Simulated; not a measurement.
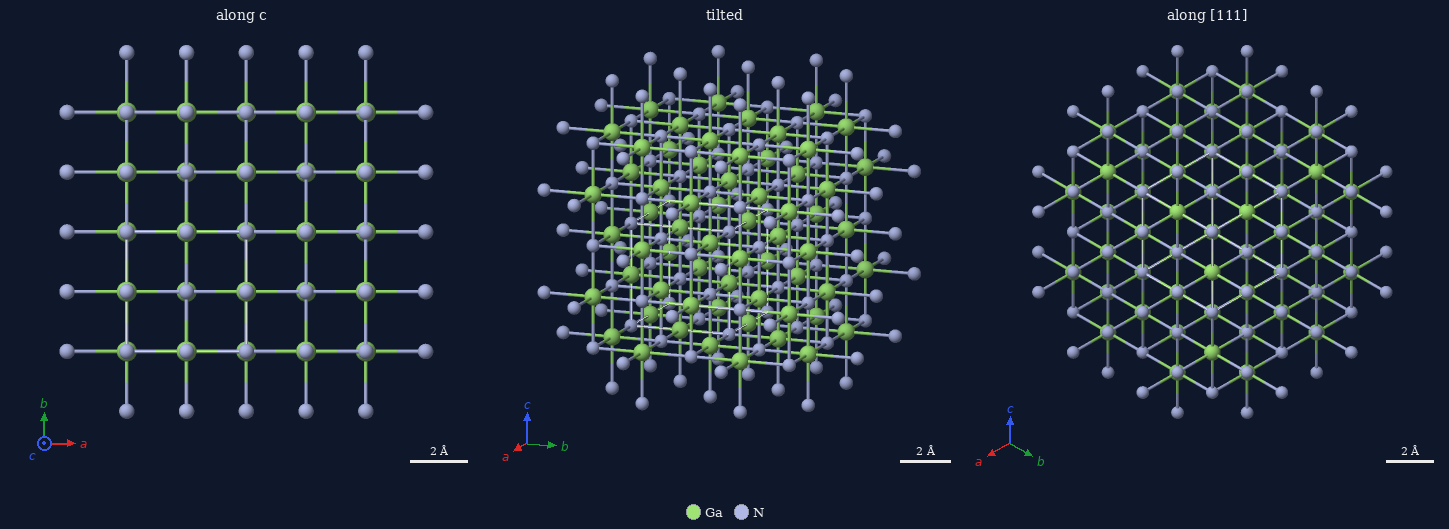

We look at a ball-and-stick model of the crystal along the c axis, slightly off an axis and along [111]. The picture spans 2×2×2 cells, one conventional unit cell being drawn with solid lines. A few atoms beyond the faces are included.

Characterise what is shown.

- The formula is GaN.
- It is face-centred cubic, space group Fm-3m (No. 225).
- Type of structure: rock salt (NaCl type).
- Content of the cell: 4 Ga, 4 N (Z = 4).
- The Ga atoms are each bonded to six N in an octahedral arrangement at about 2.1 Å. N bonds to six Ga in an octahedral arrangement at about 2.1 Å.
- The bonds build a three-dimensional framework.

The initial geometry was a structure as deposited in the Crystallography Open Database. Earlier steps of the study may have refined or changed the cell and positions. The program was used for an electronic-structure calculation on it.

Run time: the run behind this (2 atoms in its input) took 18 s of wall time on 2 threads of Arm Neoverse V1. The host was shared, so the time is rough. The program was a development build.
